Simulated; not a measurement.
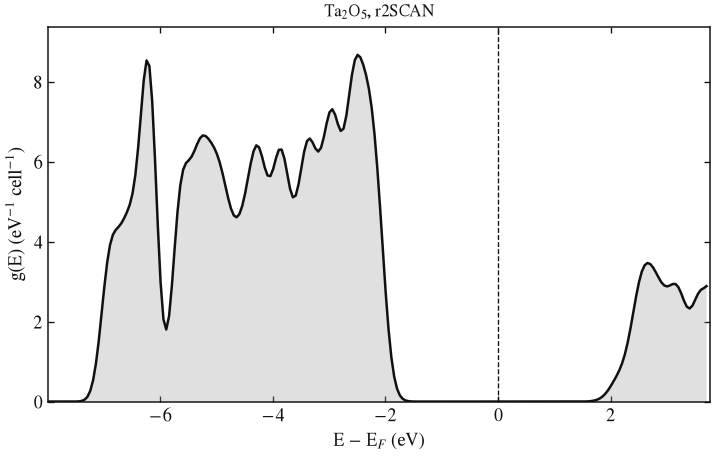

Density of states of Ta₂O₅, space group C2/m (No. 12), 7 atoms in the cell. Method: DFT, r2SCAN, plane waves, PAW, no spin polarisation, 6×6×6 k mesh. Energies are counted from the Fermi level, put mid-gap where there is a gap. The curve is built from the levels of the k mesh with Gaussians 0.3 eV wide, which also blur the band edges.

There is a gap; over the k points computed it is 3.69 eV (indirect; the smallest direct gap is 3.84 eV). The upper group of valence states starts about 5.3 eV under the valence-band top (which lies at −1.8 eV on this axis), with a gap beneath it; it holds about 30 electrons a cell.

Spin-orbit coupling is left out, which matters for Ta.

Timing: the r2SCAN single point behind this took 24 s of wall time on 4 threads of Intel Xeon at 2.5 GHz (Skylake/Cascade Lake). Shared host; development build.
